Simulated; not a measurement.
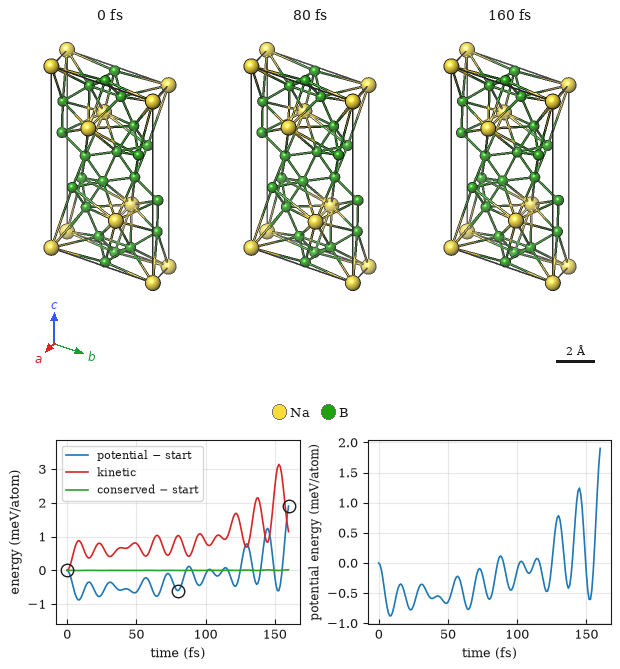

A Born-Oppenheimer molecular dynamics run of a 23-atom cell of Na3B20 (set up in Cmmm), 160 fs long. Frames and the history of the run. A ball-and-stick model of the reduced simulation cell, seen slightly off an axis. Bonds to atoms that aren't drawn are left out. Lengths and directions refer to the drawn axes.

Computed with an electronic-structure code, DFT PBE, scalar-relativistic, plane waves, PAW. Settings: plane-wave cutoff 420 eV; k-point mesh 2 × 2 × 3; Fermi-Dirac smearing 0.05 eV; Nosé-Hoover thermostat (NVT); set temperature 1200 K; time step 1 fs; atoms at rest at the start; thermostat time 100.0 fs.

The input:
```yaml
crystal:
  lattice:
    - [2.894423, -9.501608, 0.0]
    - [2.894423, 9.501608, 0.0]
    - [0.0, 0.0, 4.208788]
  atoms:
    - { symbol: Na, position: [0.3640161, 0.6359839, 0.0] }
    - { symbol: Na, position: [0.6359839, 0.3640161, 0.0] }
    - { symbol: Na, position: [0.0, 0.0, 0.0] }
    - { symbol: B, position: [0.7441776, 0.2558224, 0.5] }
    - { symbol: B, position: [0.2558224, 0.7441776, 0.5] }
    - { symbol: B, position: [0.4314988, 0.0267736, 0.5] }
    - { symbol: B, position: [0.1739627, 0.8260373, 0.207835] }
    - { symbol: B, position: [0.8260373, 0.1739627, 0.207835] }
    - { symbol: B, position: [0.8260373, 0.1739627, 0.792165] }
    - { symbol: B, position: [0.1739627, 0.8260373, 0.792165] }
    - { symbol: B, position: [0.5, 0.5, 0.2009525] }
    - { symbol: B, position: [0.5, 0.5, 0.7990475] }
    - { symbol: B, position: [0.702877, 0.6089983, 0.5] }
    - { symbol: B, position: [0.297123, 0.3910017, 0.5] }
    - { symbol: B, position: [0.6089983, 0.7028769, 0.5] }
    - { symbol: B, position: [0.3910017, 0.2971231, 0.5] }
    - { symbol: B, position: [0.9652446, 0.7347393, 0.5] }
    - { symbol: B, position: [0.0347554, 0.2652607, 0.5] }
    - { symbol: B, position: [0.7347393, 0.9652446, 0.5] }
    - { symbol: B, position: [0.2652607, 0.0347554, 0.5] }
    - { symbol: B, position: [0.9732264, 0.5685012, 0.5] }
    - { symbol: B, position: [0.0267736, 0.4314988, 0.5] }
    - { symbol: B, position: [0.5685012, 0.9732264, 0.5] }
basis:
  ecutwfc: 420.0
kpoints:
  mp_grid: { grid: [2, 2, 3] }
hamiltonian:
  xc: pbe
scf:
  occupations: { method: fermi_dirac, width: 0.05 }
  lower_state_search: "off"
  max_iter: 100
md:
  timestep: 1
  n_steps: 160
  ensemble: nvt_nose_hoover
  temperature: 1200.0
  initial_velocities: zero
  seed: 551914
  nose_hoover: { tau: 100.0, chain_length: 1 }
```

Launched with:
```bash
dft run input.yaml --threads 1 --pin off --max-ram 3072MiB --backend cpu --events-out ev --progress --plain --runs-dir out
```

**What do the frames and curves show?**

Root-mean-square distances from the starting positions over the second half, with the common drift of all atoms taken out: Na 0.03 Å, B 0.02 Å. That is small against the typical shortest distance between atoms in the first frame, about 1.7 Å: the atoms vibrate about their sites and the arrangement holds. Over the second half the temperature averages 10 K (spread ±5 K). That is still far from the set 1200 K: the thermostat hasn't settled it within this run. The potential energy in the second half lies on average 0.1 meV per atom above the first frame. The atoms start at rest, so the thermostat has only the motion that the forces set off to work on.

Limits of the set-up: the k-point mesh may be coarse for a cell with partly filled bands.

A run of the PBE dynamics calculation behind this (23 atoms in its input) took 12 min of wall time on one thread of Arm Neoverse N1. The host was shared, so the time is rough. The program was a development build.
